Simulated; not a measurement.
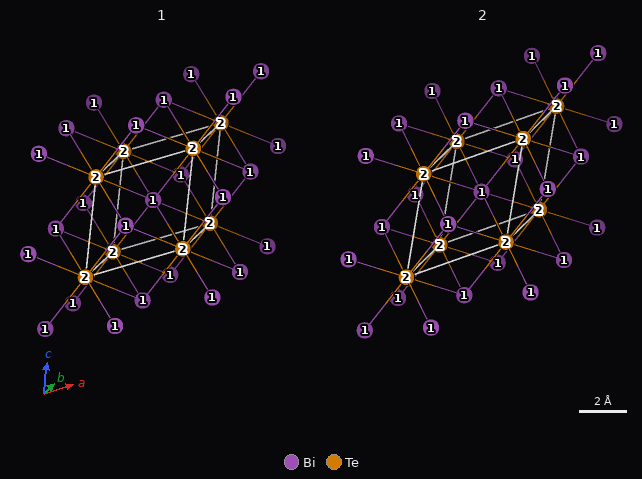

Two geometries of a crystal of BiTe (set up in R-3m), drawn at one scale. One is the start of a relaxation, the other its converged end. The picture is a ball-and-stick view of the cell of the calculation, seen slightly off an axis.

These are results of DFT PBEsol, scalar-relativistic, plane waves, PAW, not measurements. (plane-wave cutoff 420 eV; k-point mesh 12 × 12 × 12; occupations gaussian; smearing width 0.1 eV; no spin polarisation; cell relaxed at fixed volume; force threshold 0.01 eV/Å; at most 30 steps)

Question: Which one is relaxed?

Answer: Structure 2 is the relaxed one. Case: volume × 1.10, shape and atoms relaxed. After 7 accepted moves (8 points after the start) the energy has fallen by 10.7 meV per cell of the calculation. All forces vanish by symmetry, so only the cell relaxes. Pressure: −3.96 GPa at the start and −3.20 GPa at the end. At 1 point the geometry stayed and the basis and grid were re-selected for the new cell (energy shift of 0.4 meV per cell of the calculation at most each time). No atom moves by more than 0.005 Å relative to the cell. The drawn cell changes at constant volume: a = b = c 4.405 → 4.608 Å (+4.6 %), α 67.5° → 60.6°, β 67.5° → 60.6°, γ 67.5° → 60.6°. Near-neighbour distances that change, for instance: Bi1–Te2 3.292 → 3.273 Å. Bond angles that change, for instance: Bi1–Te2–Bi1 96.0° → 90.5°, Te2–Bi1–Te2 84.0° → 89.5°, Bi1–Te2–Bi1 84.0° → 89.5°. The space group stays R-3m (No. 166).

The PBEsol fixed-volume relaxation behind this (2 atoms in its input) took 2.1 min (wall time) on one thread of Arm Neoverse V2, with a peak memory of 0.51 GiB. Launch command: `dft run input.yaml --threads 1 --pin off --max-ram 2560MiB --backend cpu --events-out ev --progress --plain --runs-dir out`. The host was shared with other jobs. The program was a development build.
